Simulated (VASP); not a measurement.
**CdO: 7 runs along one coordinate**

System: CdO (Fm-3m, 2 atoms in the cell).
Method: Kohn-Sham DFT of a periodic cell, PBE, VASP PAW PBE potentials, recommended, no spin polarisation (VASP 6.6.1).

The 7 runs differ only in the geometry, by an even scaling of the cell at fixed fractional positions. The structure derives from an entry of the Crystallography Open Database.

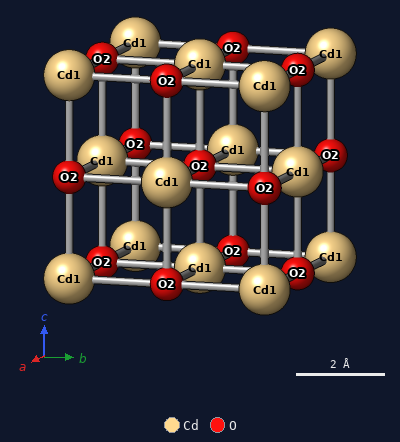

Figure 1. The structure of run 4 (ball-and-stick view of the cell 4 times as large as that of the calculation, set on its symmetry axes, seen slightly off an axis; atoms are numbered from 1 in the order of the input).

## INCAR of run 4
```
ALGO = Normal
EDIFF = 1E-7
ENCUT = 520
GGA = PE
ISIF = 2
ISMEAR = -1
LASPH = T
LCHARG = T
LELF = T
LREAL = F
LVHAR = T
LWAVE = F
NBANDS = 16
NELM = 100
PREC = Accurate
SIGMA = 0.05
```

## KPOINTS of run 4
```
k-points
0
Gamma
  10 10 10
```

## POSCAR of run 4
```
CdO
1.0
    0.0000000000      2.3495000000      2.3495000000
    2.3495000000      0.0000000000      2.3495000000
    2.3495000000      2.3495000000      0.0000000000
Cd O
1 1
Direct
    0.0000000000      0.0000000000      0.0000000000
    0.5000000000      0.5000000000      0.5000000000
```

Command:
```bash
cat potpaw_PBE.64/Cd/POTCAR potpaw_PBE.64/O/POTCAR > POTCAR
mpirun -np 1 vasp_std > vasp.out
```

Run 2 has the same physical settings and fractional positions; its lattice vectors (Å) are:
```
   0.000000    2.317746    2.317746
   2.317746    0.000000    2.317746
   2.317746    2.317746    0.000000
```

## Results, with one run withheld

| run | volume per atom (Å³) | free energy per atom, from the lowest run given (meV) | pressure (GPa) |
| --- | --- | --- | --- |
| 1 | 12.191 | 80.39 | 19.13 |
| 2 | 12.451 | ? | ? |
| 3 | 12.710 | 31.61 | 11.02 |
| 4 | 12.970 | 16.38 | 7.60 |
| 5 | 13.229 | 6.38 | 4.53 |
| 6 | 13.488 | 1.07 | 1.79 |
| 7 | 13.748 | 0.00 | −0.66 |

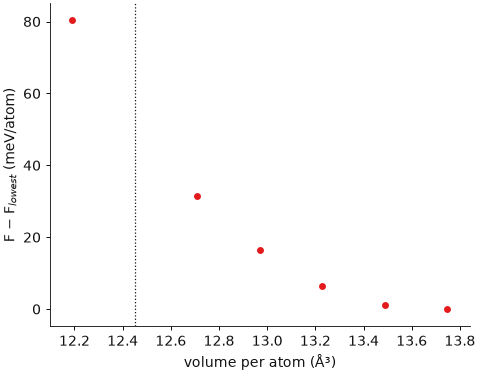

Figure 2. Free energy per atom of the runs given; the dotted line marks run 2.

Estimate the energy of run 2 from the others.

A cubic polynomial in V^(−2/3) (the Birch–Murnaghan form), fitted to the 6 runs given, misses them by at most 0.02 meV per atom. With x = V^(−2/3) − 0.18051 Å⁻², it reads F = 13.206 + 4652.2 x + 4.1135e+05 x² + 8.5636e+05 x³ (meV per atom). At run 2 it gives 52.69 meV per atom, and the run itself gives 52.72. The slope of the fit gives a pressure −dF/dV of 14.97 GPa there, and the run prints 14.85 GPa. The two needn't agree exactly: the fit is approximate, and the printed stress carries an error of its own. The fit has its minimum at 13.689 Å³ per atom, where V d²F/dV² gives 126 GPa: the bulk modulus at this level, since symmetry fixes the shape and the positions.

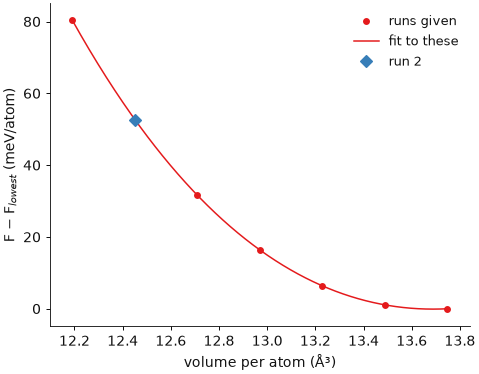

Figure 3. The fit and the withheld run.

## OSZICAR and lines of OUTCAR (run 2)
```
N       E                     dE             d eps       ncg     rms          rms(c)
DAV:   1     0.108006359714E+03    0.10801E+03   -0.10567E+04  1616   0.116E+03
DAV:   2    -0.659088379632E+01   -0.11460E+03   -0.10571E+03  1696   0.285E+02
DAV:   3    -0.941863166321E+01   -0.28277E+01   -0.28237E+01  1872   0.489E+01
DAV:   4    -0.942479609755E+01   -0.61644E-02   -0.61643E-02  1832   0.219E+00
DAV:   5    -0.942481348789E+01   -0.17390E-04   -0.17390E-04  1896   0.105E-01    0.113E+01
DAV:   6    -0.766110614843E+01    0.17637E+01   -0.45997E+00  1952   0.375E+01    0.995E+00
DAV:   7    -0.764292301657E+01    0.18183E-01   -0.69742E-01  1608   0.798E+00    0.519E+00
DAV:   8    -0.762771526237E+01    0.15208E-01   -0.88922E-02  1568   0.269E+00    0.766E-01
DAV:   9    -0.762401620905E+01    0.36991E-02   -0.84892E-03  1872   0.104E+00    0.103E-01
DAV:  10    -0.762412805988E+01   -0.11185E-03   -0.70097E-04  1640   0.281E-01    0.420E-02
DAV:  11    -0.762415401627E+01   -0.25956E-04   -0.50635E-05  1856   0.701E-02    0.209E-02
DAV:  12    -0.762415173859E+01    0.22777E-05   -0.77051E-06  1656   0.277E-02    0.755E-03
DAV:  13    -0.762415157340E+01    0.16519E-06   -0.89860E-07  1776   0.916E-03    0.199E-03
DAV:  14    -0.762415153715E+01    0.36245E-07   -0.51913E-08  1168   0.181E-03
   1 F= -.76241515E+01 E0= -.76238883E+01  d E =-.526381E-03
[... from OUTCAR:]
  free energy    TOTEN  =        -7.62415154 eV
  energy without entropy =       -7.62362516  energy(sigma->0) =       -7.62388835
 E-fermi :   2.6028     XC(G=0): -11.9310     alpha+bet : -8.9143
  free  energy   TOTEN  =        -7.6241515372 eV
  energy  without entropy=       -7.6236251563  energy(sigma->0) =       -7.62388835
```

Wall times with 2 atoms in the input: PBE equation of state (6 runs), 6.5 to 12 s each; PBE single point, 11 s. They ran on one MPI rank of Intel Xeon 6975P-C (Granite Rapids). This isn't a like-for-like benchmark. The hosts were shared, so the times are rough.
